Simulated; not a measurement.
## Single-point calculation of WN2 (part 1 of 2)

WN2 (slab, 15 atoms in the cell), computed with DFT PBE, scalar-relativistic, plane waves, PAW, no spin polarisation.

The structure derives from an entry of the Crystallography Open Database. It belongs to a series of runs on one base structure; here: (1 0 1) slab cut from the bulk. Figures and captions count atoms from 1; the log counts them from 0 in places.

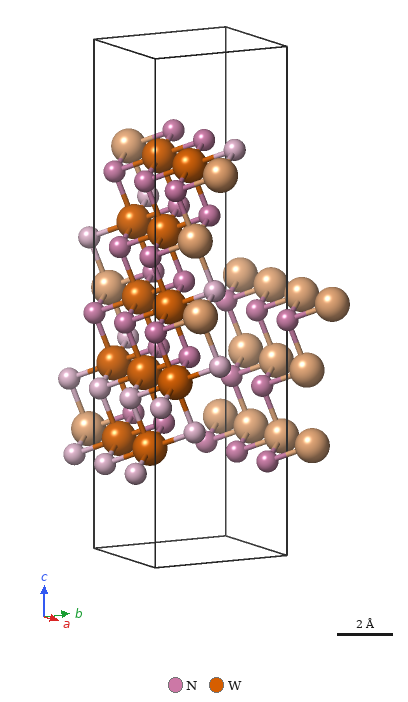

*The structure (ball-and-stick view of the 2 × 1 repeat of the cell, with the vacuum cut short, seen slightly off an axis; neighbours outside the cell are drawn fainter).*

Near neighbours in the crystal (not all of them lie inside the picture): N has 2 W at 2.03 Å; W has 5 N at 2.03 Å; N has 3 W at 2.03 Å; W has 6 N at 2.03 Å.

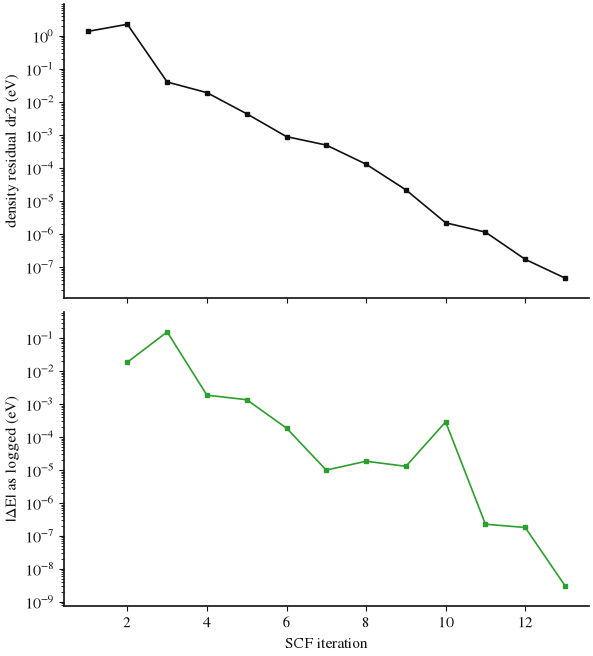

*Convergence of the self-consistent field: density residual dr2 and size of the energy change against the SCF iteration.*

The residual falls almost steadily, with no more than small rises.

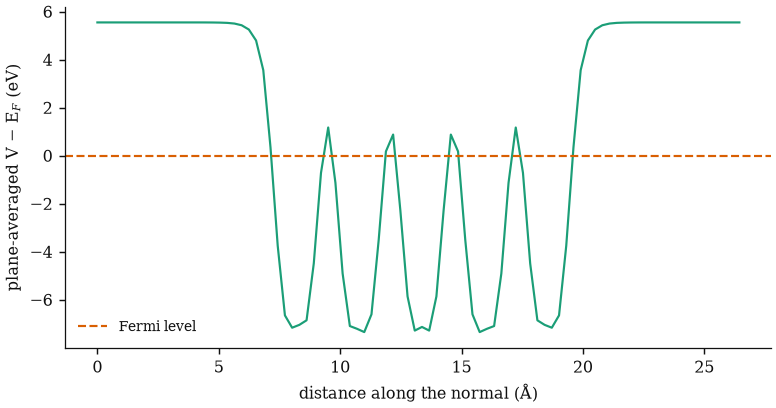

*Plane average of the electrostatic potential energy of an electron across the cell, from the Fermi level.*

The vacuum level lies 5.55 eV above the Fermi level.

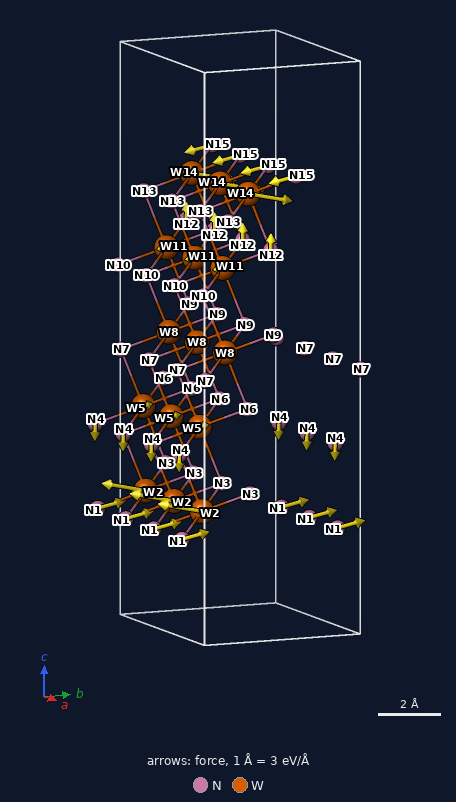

*Forces on the atoms as yellow arrows (ball-and-stick view of the 3 × 1 repeat of the cell, with the vacuum cut short, seen slightly off an axis; bonded neighbours outside the cell are drawn too; atoms are numbered from 1 in the order of the input); the smallest are left out.*

The largest act on W2, W14 (4.80 eV/Å); N1, N15 (3.05 eV/Å); N4, N12 (1.88 eV/Å). The geometry is not a stationary point of this energy.

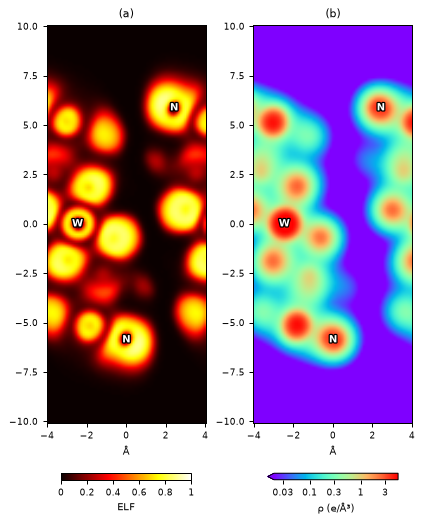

*(a) electron localisation function; (b) valence electron density on the (110) plane of the calculation cell, a cut from vacuum to vacuum.*

Atoms in the plane: N and W. The density dies away to nearly zero in the vacuum. The strong features right at W lie inside the PAW spheres (semicore, d or f shells) and say nothing about bonding. The plotted fields are those of the smooth pseudo-waves, so they aren't physical inside the PAW spheres.

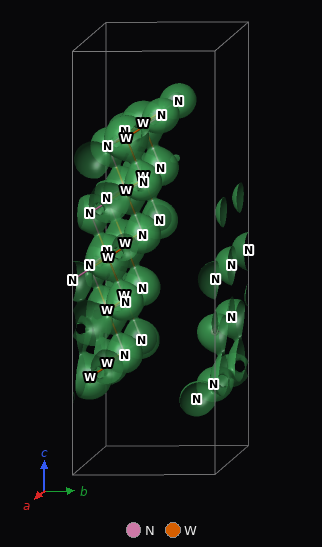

*Isosurface of the valence charge density (pseudo) at 0.8 e/Å³ (green), seen slightly off an axis. Sticks mark near contacts.*

At this value the density is joined into chains; it holds about 70 % of the electrons treated as valence (semicore included). On the grid the lowest density along these lines, outside the cores, is 0.9 e/Å³ (W–N, 2.03 Å).

These pictures come from the run below.

**The input**
```yaml
crystal:
  lattice:
    - [3.0178039253, 0.0, 0.0]
    - [-1.5089019626, 5.7837040115, 0.0]
    - [0.0, 0.0, 26.7439458249]
  atoms:
    - { symbol: "N", position: [0.9338284896, 0.8676569792, 0.2804373016] }
    - { symbol: W, position: [0.5340314092, 0.0680628183, 0.3067840984] }
    - { symbol: "N", position: [0.1342343288, 0.2684686575, 0.3331308953] }
    - { symbol: "N", position: [0.4678598987, 0.9357197975, 0.3770452523] }
    - { symbol: W, position: [0.0680628183, 0.1361256367, 0.4033920492] }
    - { symbol: "N", position: [0.6682657379, 0.3365314758, 0.4297388461] }
    - { symbol: "N", position: [0.0018913079, 0.0037826158, 0.4736532031] }
    - { symbol: W, position: [0.6020942275, 0.204188455, 0.5] }
    - { symbol: "N", position: [0.2022971471, 0.4045942942, 0.5263467969] }
    - { symbol: "N", position: [0.5359227171, 0.0718454342, 0.5702611539] }
    - { symbol: W, position: [0.1361256367, 0.2722512733, 0.5966079508] }
    - { symbol: "N", position: [0.7363285563, 0.4726571125, 0.6229547477] }
    - { symbol: "N", position: [0.0699541262, 0.1399082525, 0.6668691047] }
    - { symbol: W, position: [0.6701570458, 0.3403140917, 0.6932159016] }
    - { symbol: "N", position: [0.2703599654, 0.5407199308, 0.7195626984] }
basis:
  ecutwfc: 420
kpoints:
  mp_grid: { grid: [12, 6, 1] }
hamiltonian:
  xc: pbe
scf:
  occupations: { method: gaussian, width: 0.05 }
output:
  forces: true
  eigenvalues: true
  write_density: true
  write_potential: true
  elf: true
  volumetric_format: npy
efield:
  axis: 3
  dipole_correction: true
  ramp_width: 0.04
```

Run as:
```bash
dft run input.yaml --threads 4 --pin off --max-ram 10240MiB --backend cpu --events-out ev --progress --plain --runs-dir out
```

**Log**
```
Warning: crystal.symmetry: narrowed to the stabiliser of the k-point mesh — unitary ops 2 → 1; excluded 1 operation that carries a point of the 12×6×1 mesh (shift [0, 0, 0]) off the mesh (the run samples exactly the mesh kpoints.mp_grid names, as under crystal.symmetry.detect: false, and its converged state has the mesh's symmetry, not the crystal's; ε∞, the Born charges and the force constants of a linear response (`dielectric:` by the response, `phonons.method: dfpt`) are averaged over those of the crystal's operations that the state keeps within a tolerance, where `mesh_tensors`, `unaveraged_element` or `gamma_mean_max_change_ev_ang2` stands beside them; a row that `dielectric.field_direction` solves alone is averaged likewise, with nothing beside; a Γ-centred mesh of equal divisions is mapped onto itself by every operation and keeps the whole group, as does a half-shifted one under kpoints.further_shifts: images)
Engine: dft, aarch64-unknown-linux-gnu
Pseudopotentials: kind: paw
Pseudopotential: N, paw, valence charge 5, recommended cutoff 420 eV (normal), N.paw
Pseudopotential: W, paw, valence charge 14, recommended cutoff 420 eV (normal), W.paw
Functional definition: PBE
  parameter kappa = 0.804
  parameter beta = 0.06672455060314922
  exchange = pbe_x(kappa = kappa, mu = beta*pi^2/3)
  correlation = pbe_c(beta = beta)
Crystal: 15 atoms, lattice volume = 466.791 Å³
Basis set: ecut = 420 eV, 8999 PW (Γ), exchange–correlation on 48×80×360 points (8 copies of the dense FFT grid, shifted against one another)
Bands: 75, of which v1, the nominal top of the filled ones, is band 60 counted from 1 (59 counted from 0)
Symmetry: 1 space group operations
k-points: 38 of 72 (time reversal used)
Non-local potential: N, projectors of the file, l = 0: 2, l = 1: 2, l = 2: 1
Non-local potential: W, projectors of the file, l = 0: 3, l = 1: 2, l = 2: 2, l = 3: 1
PAW form: soft (Blöchl's): semilocal exchange-correlation on the pseudo side does not see the compensation charge
PAW one-centre angular grid: N, 110 points (default); XC on 64 Gauss nodes
PAW one-centre angular grid: W, 590 points (default); XC on 64 Gauss nodes
Initial density: superposition of atomic densities (neutral atoms: chi_scale 0, normalization atom), corrected by the library's trained network
Initial wavefunctions: pseudopotential atomic-orbital guess
Functional: x = pbe(κ = 0.804, μ = 0.2195149727645171), c = pbe(β = 0.06672455060314922)
```

A run of the PBE single point behind this (15 atoms in its input) took 60 s on 4 threads of Arm Neoverse V1, with a peak memory of 1.5 GiB. The host was shared, and the program was a development build.
